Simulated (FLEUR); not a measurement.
System: wurtzite ZnO, space group P6_3mc, 4 atoms in the cell.

```cif
data_structure
_symmetry_space_group_name_H-M 'P6_3mc'
_symmetry_Int_Tables_number 186
_cell_length_a 3.2493
_cell_length_b 3.2493
_cell_length_c 5.2057
_cell_angle_alpha 90.000
_cell_angle_beta 90.000
_cell_angle_gamma 120.000
_cell_volume 47.60
loop_
_atom_site_label
_atom_site_type_symbol
_atom_site_symmetry_multiplicity
_atom_site_Wyckoff_symbol
_atom_site_fract_x
_atom_site_fract_y
_atom_site_fract_z
_atom_site_occupancy
Zn1 Zn 2 b 0.66667 0.33333 0.00000 1
O1 O 2 b 0.33333 0.66667 0.87901 1
```

FLEUR MaX-R8.1 (later development tree); r2SCAN, all-electron, no spin polarisation, no spin-orbit coupling, 9×9×5 k mesh, Fermi-Dirac smearing of 0.05 eV.

What does the calculation give for the electronic structure? The path is Γ–M–K–Γ–A–L–H–A|L–M|K–H.

The bands leave a gap. The gap along this path is 1.25 eV and direct: both edges lie at Γ. Two bands meet at the valence-band top at Γ: it is doubly degenerate (spin aside). The next level lies only 0.09 eV lower. The direct gaps are 7.67 eV at L, 1.25 eV at Γ and 7.26 eV at M.

The meta-GGA is that of a development version, with a GGA for the radial functions and cores and without core tails. LDA, GGA and most meta-GGA functionals understate gaps.

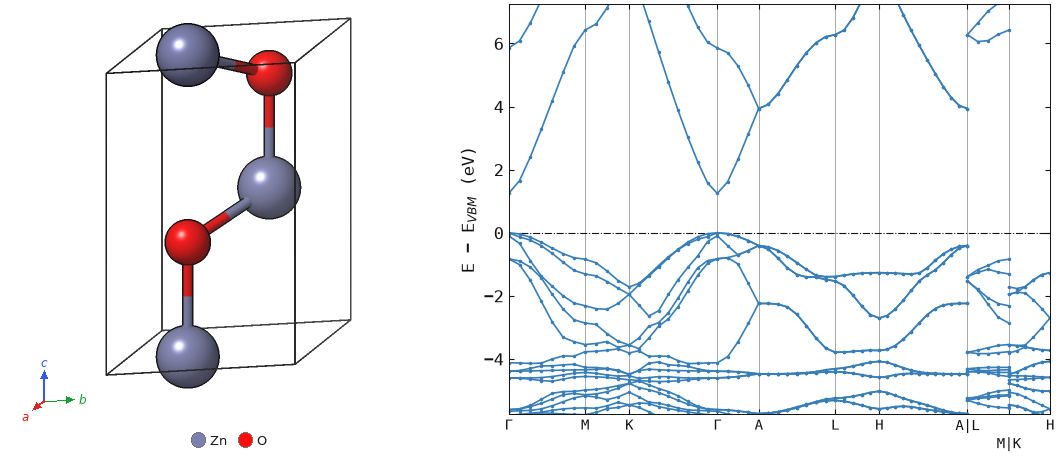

Band structure, beside the structure. Energies are counted from the top of the valence band.

Time and hardware: the r2SCAN band structure behind this (4 atoms in its input) took 80 s of wall time on 4 MPI ranks of Intel Xeon Platinum 8488C (Sapphire Rapids). Command: `inpgen -f crystal.txt -profile fastHighL; mpirun -n 4 fleur_MPI -pe_per_kpt 1; mpirun -n 4 fleur_MPI -pe_per_kpt 1 (bands)`. The host was shared, so the time is rough.
